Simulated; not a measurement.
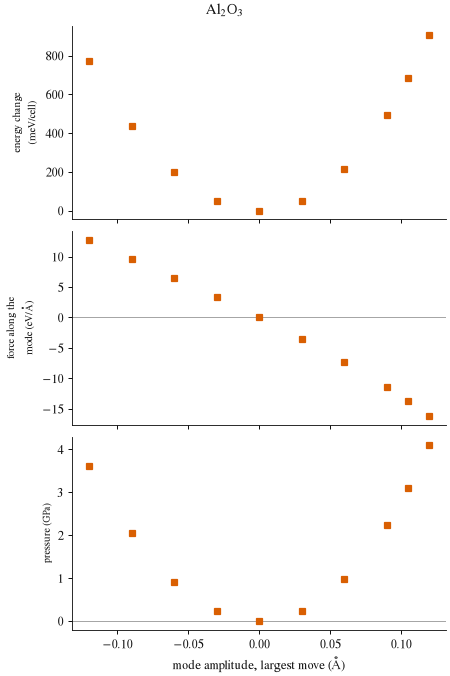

Caption: Energy change, force along the mode and pressure against mode amplitude for Al₂O₃, space group R-3 (No. 148).

The energy rises on both sides of the starting structure, which is therefore the lowest of these points. The energy change is 773.1 meV/cell at mode amplitude −0.120 Å and 907.9 meV/cell at 0.120 Å; the lowest computed point is at mode amplitude 0.000 Å (0.0 meV/cell), in a single well. The force along the mode falls from 12.7 eV/Å at mode amplitude −0.120 Å to −16.2 eV/Å at 0.120 Å, and changes sign near 0.000 Å. The pressure goes from 3.609 GPa at mode amplitude −0.120 Å to 4.091 GPa at 0.120 Å, not monotonically, with a low of −0.010 GPa at 0.000 Å. The harmonic force constant k (E = k x²/2 near the start) is 113 eV/Å².

Calculation: a normal mode of the cell frozen into a crystal at growing amplitude, by plane-wave density functional theory with PAW datasets, free energies less that of the undisturbed cell, pressure positive in compression; scalar-relativistic. Level: LDA, no spin polarisation.

wave cutoff 420 eV; k mesh 6×6×6; occupations Gaussian; smearing width 0.05 eV; k shift (0, 0, 0) (mesh steps); start relaxed.

Starting cell:
```xyz
10
Lattice="2.3857 1.3774 4.4309 -2.3857 1.3774 4.4309 0.0000 -2.7547 4.4309" Properties=species:S:1:pos:R:3 pbc="T T T"
Al    0.0000    0.0000    0.0000
Al    0.0000    0.0000    6.6464
Al    0.0000    0.0000    9.2207
Al    0.0000    0.0000    4.0720
O     0.6843   -1.2913    5.4281
O     1.4604   -0.0530    7.8646
O    -0.7761   -1.2383    7.8646
O     0.7761    1.2383    5.4281
O    -1.4604    0.0530    5.4281
O    -0.6843    1.2913    7.8646
```

Displacement pattern for amplitude 1 (x, y, z for each atom, in the order of the cell):
| atom | x | y | z |
| --- | --- | --- | --- |
| Al1 | 0.00 | 0.00 | 0.00 |
| Al2 | 0.00 | 0.00 | 0.00 |
| Al3 | 0.31 | 0.29 | 0.00 |
| Al4 | −0.31 | −0.29 | 0.00 |
| O5 | −0.65 | 0.16 | 0.17 |
| O6 | 0.36 | 0.79 | 0.50 |
| O7 | −0.31 | 0.07 | −0.32 |
| O8 | 0.31 | −0.07 | 0.32 |
| O9 | −0.36 | −0.79 | −0.50 |
| O10 | 0.65 | −0.16 | −0.17 |

Timing: 10 of the runs behind this (LDA single point; inputs of 10 atoms) took 2.8 to 7.4 s of wall time each (median 6.5 s), on 2 threads of virtual AMD Turin (Zen 5). Launch command: `dft run input.yaml --threads 2 --pin off --max-ram 5120MiB --backend cpu --events-out ev --progress --plain --runs-dir out`. The hosts were shared, and the program was a development build.
